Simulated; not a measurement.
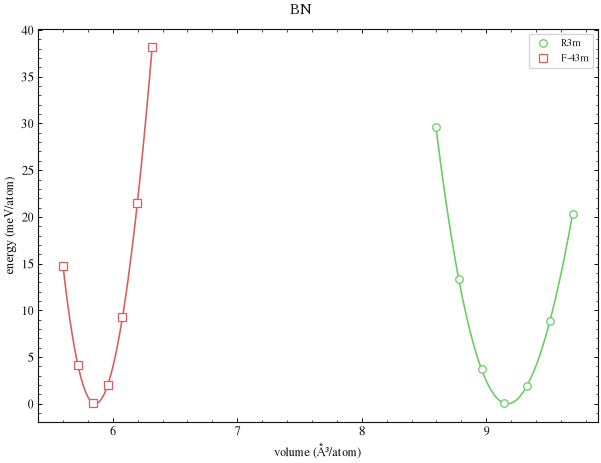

Energy against volume, with one curve for each structure, for BN. Each energy curve has its own zero, so the curves don't rank the structures.

Settings that differ: R3m: k mesh 12×12×12; F-43m: k mesh 13×13×13.

The fitted equilibrium volumes, smallest first, are F-43m 5.860, R3m 9.171 Å³/atom. The fitted bulk moduli, smallest first, are R3m 238.6, F-43m 385.8 GPa.

Computed with an electronic-structure code: all-electron LAPW DFT, no spin polarisation; energies at scaled volumes of the given cell, shape and fractions fixed, counted from the fit's minimum, third-order Birch-Murnaghan fit. Level: PBEsol.

occupations Fermi–Dirac; smearing width 0.05 eV; potentials all electron LAPW, scalar relativistic.

Limits of the calculation: the atomic fractions, and in a volume scan the shape, are frozen while scaling, which makes layered, chain and framework solids too stiff.

Of two timed runs behind this (PBEsol equation of state; inputs of 2 atoms), the shorter took 69 s of wall time and the longer 3.6 min, on one thread of Arm Neoverse V2 or Intel Xeon Platinum 8375C (Ice Lake). The hosts were shared, so the times are rough. The program was a development build.
